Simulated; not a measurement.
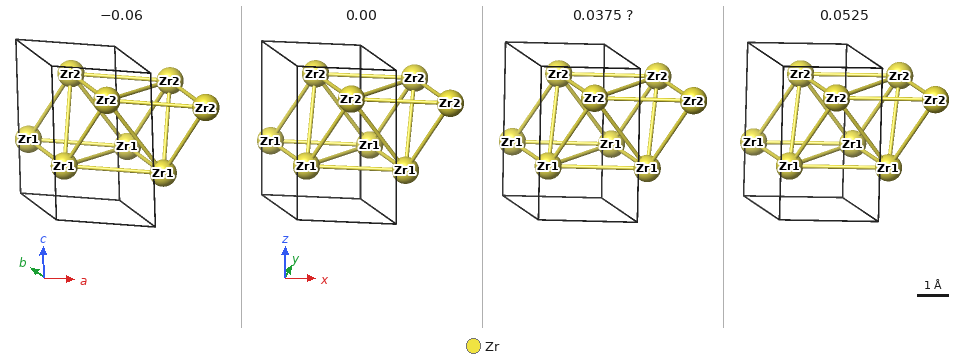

A scan of crystalline Zr (P6_3/mmc): the cell is strained in shear in the xz plane, with the atoms kept at their fractional coordinates. x, y and z are the Cartesian axes of the input. A ball-and-stick model of the cell of the calculation, repeated 2 × 2 × 1 with one cell outlined, seen slightly off an axis.

Method: DFT PBEsol, scalar-relativistic, plane waves, PAW. Settings: plane-wave cutoff 420 eV; k-point mesh 18 × 18 × 10; occupations gaussian; smearing width 0.15 eV; no spin polarisation. Energies (free energies at the smearing named) are counted from the cell as listed in its source, which wasn't relaxed.

| engineering shear strain | E − E(ref) (meV/atom) |
| --- | --- |
| −0.0600 | 5.87 |
| −0.0300 | 1.46 |
| 0.0000 | 0.00 |
| 0.0075 | 0.09 |
| 0.0150 | 0.37 |
| 0.0225 | 0.82 |
| 0.0375 | ? |
| 0.0450 | 3.30 |
| 0.0525 | 4.49 |

Question: Estimate the missing energy from the other rows, and compare with the calculation.

Answer: A straight line between the two neighbours gives 2.47 meV/atom. A cubic through the four nearest rows (0.0150, 0.0225, 0.0450, 0.0525) gives, with Lagrange weights, (−0.2000)(0.37) + (0.5000)(0.82) + (1.0000)(3.30) + (−0.3000)(4.49) = 2.29 meV/atom. The calculation gives 2.29 meV/atom, so the cubic is right to the digits shown and the straight line 0.18 meV/atom too high, as the curve bends upwards here.

The whole profile:

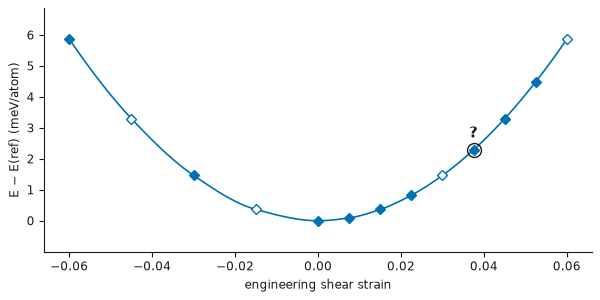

Time and hardware: 9 of the runs behind this (PBEsol single point; inputs of 2 atoms) took 8.2 to 32 s of wall time each (median 31 s), on one thread of Arm Neoverse V1. Launch command: `dft run input.yaml --threads 1 --pin off --max-ram 2560MiB --backend cpu --events-out ev --progress --plain --runs-dir out`. The hosts were shared, and the program was a development build.
